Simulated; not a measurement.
**Mo: 5 runs along one coordinate**

System: Mo (P6/mmm, 1 atom in the cell).
Method: DFT r2SCAN, scalar-relativistic, plane waves, PAW, no spin polarisation.

The 5 runs differ only in the geometry, by a strain of the cell at fixed fractional positions. Against run 3, the strain is εxx = η and εyy = η. The structure derives from a Materials Project entry.

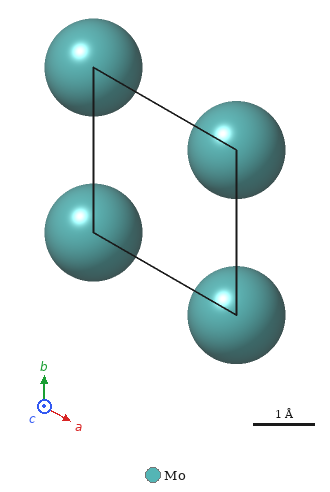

Figure 1. The structure of run 3 (spheres-only view of the cell of the calculation, along the c axis; atoms are numbered from 1 in the order of the input). An atom can appear more than once, as a periodic image.

## Input of run 3
```yaml
crystal:
  lattice:
    - [2.7355103972, 0.0, 0.0]
    - [-1.3677551986, 2.3690214963, 0.0]
    - [0.0, 0.0, 2.5935084105]
  atoms:
    - { symbol: Mo, position: [0.0, 0.0, 0.5] }
basis:
  ecutwfc: 500
kpoints:
  mp_grid: { grid: [18, 18, 18] }
hamiltonian:
  xc: r2scan
scf:
  occupations: { method: gaussian, width: 0.15 }
output:
  forces: true
  stress: true
  eigenvalues: true
```

Command:
```bash
dft run input.yaml --threads 1 --pin off --max-ram 2560MiB --backend cpu --events-out ev --progress --plain --runs-dir out
```

Lattice vectors (Å) and fractional positions of run 3:
```
   2.735510    0.000000    0.000000
  -1.367755    2.369021    0.000000
   0.000000    0.000000    2.593508
Mo  0.000000  0.000000  0.500000
```

Run 2 differs from it as follows:
```diff
-    - [2.7355103972, 0.0, 0.0]
-    - [-1.3677551986, 2.3690214963, 0.0]
+    - [2.6944777412, 0.0, 0.0]
+    - [-1.3472388706, 2.3334861739, 0.0]
```

## Results, with one run withheld

| run | strain parameter η (%) | free energy per atom, from the lowest run given (meV) | pressure (GPa) |
| --- | --- | --- | --- |
| 1 | −3.0000 | 65.04 | 12.69 |
| 2 | −1.5000 | ? | ? |
| 3 | 0.0000 | 0.00 | −2.53 |
| 4 | 1.5000 | 10.04 | −8.55 |
| 5 | 3.0000 | 43.79 | −13.69 |

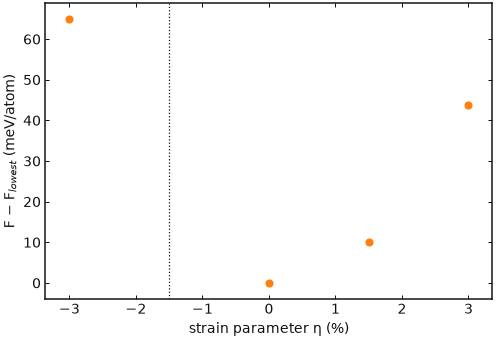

Figure 2. Free energy per atom of the runs given; the dotted line marks run 2.

Estimate the energy of run 2 from the others.

A quadratic polynomial in the coordinate, fitted to the 4 runs given, misses them by at most 1.02 meV per atom. With x = η − 0.3750, it reads F = 0.30706 + 1.0247 x + 5.9755 x² (meV per atom). At run 2 it gives 19.39 meV per atom, and the run itself gives 17.13. The fit has its minimum at η = 0.2893 %. The fit misses that run by 2.26 meV per atom.

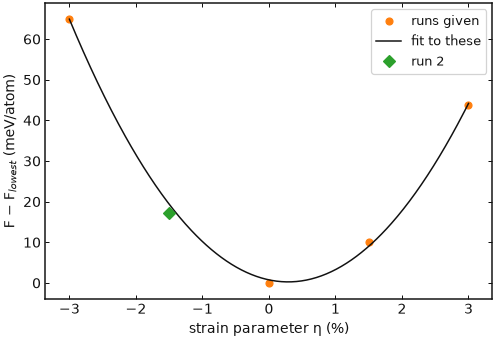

Figure 3. The fit and the withheld run.

## Output, shortened to warnings, some set-up lines, iterations and results (run 2)
```
Basis set: ecut = 500 eV, 405 PW (Γ), exchange–correlation on 80×80×80 points (64 copies of the dense FFT grid, shifted against one another)
Symmetry: 24 space group operations
k-points: 370 of 5832
Initial density: superposition of atomic densities (neutral atoms: chi_scale 0, normalization atom), corrected by the library's trained network
[...]
SCF iter   1: F=—  HF=-4966.638779 eV  |F-HF|=—  |Δ(HF+E_count)|=         —  Δρ=1.25e-2  dr2=1.21e-2  dr2_τ=1.63e-2  ethr=1.77e-3  ⟨swp⟩=5.0  Hψ=24689  notcnv=0
SCF iter   2: F=—  HF=-4966.641982 eV  |F-HF|=—  |Δ(HF+E_count)|=   3.20e-3  Δρ=7.12e-3  dr2=3.34e-3  dr2_τ=1.83e-4  ethr=8.63e-5  ⟨swp⟩=1.4  Hψ=7754  notcnv=0
SCF iter   3: F=—  HF=-4966.642482 eV  |F-HF|=—  |Δ(HF+E_count)|=   5.00e-4  Δρ=6.90e-4  dr2=4.63e-5  dr2_τ=6.81e-6  ethr=2.39e-5  ⟨swp⟩=2.8  Hψ=6572  notcnv=0
SCF iter   4: F=—  HF=-4966.642501 eV  |F-HF|=—  |Δ(HF+E_count)|=   1.85e-5  Δρ=1.71e-4  dr2=3.95e-6  dr2_τ=1.02e-6  ethr=3.31e-7  ⟨swp⟩=2.0  Hψ=6491  notcnv=0
SCF iter   5: F=—  HF=-4966.642500 eV  |F-HF|=—  |Δ(HF+E_count)|=   9.46e-7  Δρ=4.23e-5  dr2=1.68e-7  dr2_τ=2.55e-8  ethr=2.82e-8  ⟨swp⟩=3.0  Hψ=6458  notcnv=0
SCF iter   6: F=-4966.642500 eV  HF=-4966.642500 eV  |F-HF|=7.94e-9  |Δ(HF+E_count)|=   4.15e-8  Δρ=1.16e-5  dr2=8.11e-9  dr2_τ=1.70e-9  ethr=7.14e-10  ⟨swp⟩=5.0  Hψ=17749  …
SCF 1 converged in 6 iterations: F = -4966.642500 eV  dr2 = 8.11e-9
SCF converged after 6 iterations
Free energy (F): -4966.642500 eV
Harris-Foulkes:  -4966.642500 eV  (|F-HF|=7.94e-9)
Internal energy: -4966.634322 eV  (E = F + TS)
E sigma→0 (E₀):  -4966.638411 eV
Entropy (-TS):   -0.008178 eV (-8.178 meV/atom)
Fermi energy:    20.080019 eV
--- Per-component energies (eV) ---
  E_band       = -79.416217
  E_kinetic    = 441.760532
  E_local      = -849.093072  (includes V_loc(G=0)·N_el)
  E_nonlocal   = 144.340660
  E_hartree    = 284.116484
  E_xc         = -178.310520
  E_vxc        = -256.127290  (∫ρ·V_xc dr)
  E_paw        = -3217.965273  (= ΣΔE_a)
  E_vpaw       = -145.602353  (= ΣTr[D̂ρ^β])
  E_aug_tail   = 0.000004  (compensation charges beyond the density's cutoff)
  E_vtau       = 17.073869  (kinetic-family band-sum trace: ∫τ·v_τ [+ j·A + Jᵃ·Aᵃ] dr)
  E_ewald      = -1591.261933
  E_core_change = -0.221204  (= ΣΔE_core)
  E_smearing   = -0.008178  (= −TS)
  E_closure    = 0.000000  (closes the sum)
  Σ components = -4966.642500   (vs F -4966.642500, Δ=0.00e0)
--- Forces (eV/Å), atoms counted from 1 ---
  atom   1  Mo     0.00000000     0.00000000     0.00000000
  max |Σ_I F_I| component: 1.03e-29 eV/Å
--- Stress (GPa, compression-positive) ---
       10.285113       0.000000       0.000000
        0.000000      10.285113       0.000000
        0.000000       0.000000      -7.093623
  P = ⅓ Tr σ = 4.4922 GPa (44.922 kbar)
```

Cost: 5 timed runs behind this (r2SCAN single point) took 15 to 19 s of wall time each (median 17 s), on one thread of Intel Xeon at 2.5 GHz (Skylake/Cascade Lake). The hosts were shared, so the times are rough. The program was a development build.
